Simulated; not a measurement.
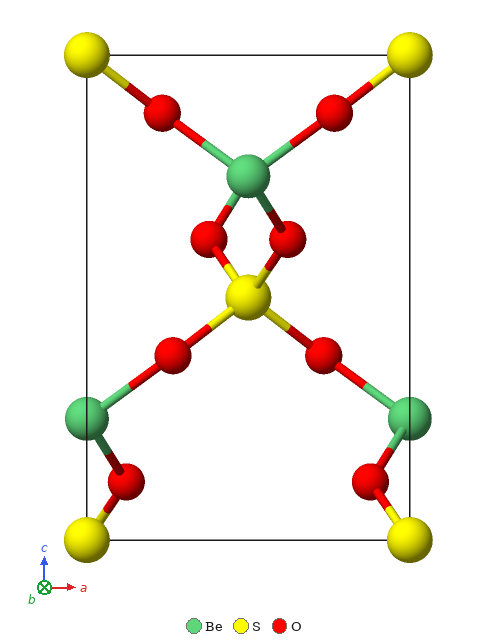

Ball-and-stick representation of a periodic structure, projected along the b axis. The conventional unit cell is drawn as a box.

The cell is given by a = 4.618 Å, b = 4.618 Å, c = 6.937 Å, α = 90.00°, β = 90.00°, γ = 90.00°.

Pairs joined by sticks: Be–O up to 2.05 Å, O–S up to 1.98 Å (cut-off distances).

The composition is BeSO4.

### Identify the Bravais lattice.

Body-centred tetragonal.

### Give the coordination environment of O.

Each O has one Be and one S in a bent arrangement (about 1.6 Å to Be, 1.5 Å to S).

### Give the coordination environment of S.

Four O in a tetrahedral arrangement at about 1.5 Å.

### How far does the bonding extend?

The bonds build a three-dimensional framework.

The cell started as a structure based on an entry of the Crystallography Open Database. It was relaxed at fixed volume with DFT r2SCAN, scalar-relativistic, plane waves, PAW.

Time and hardware: the r2SCAN fixed-volume relaxation behind this (6 atoms in its input) took 3 min on one thread of Arm Neoverse V2. The host was shared with other jobs. The program was a development build.
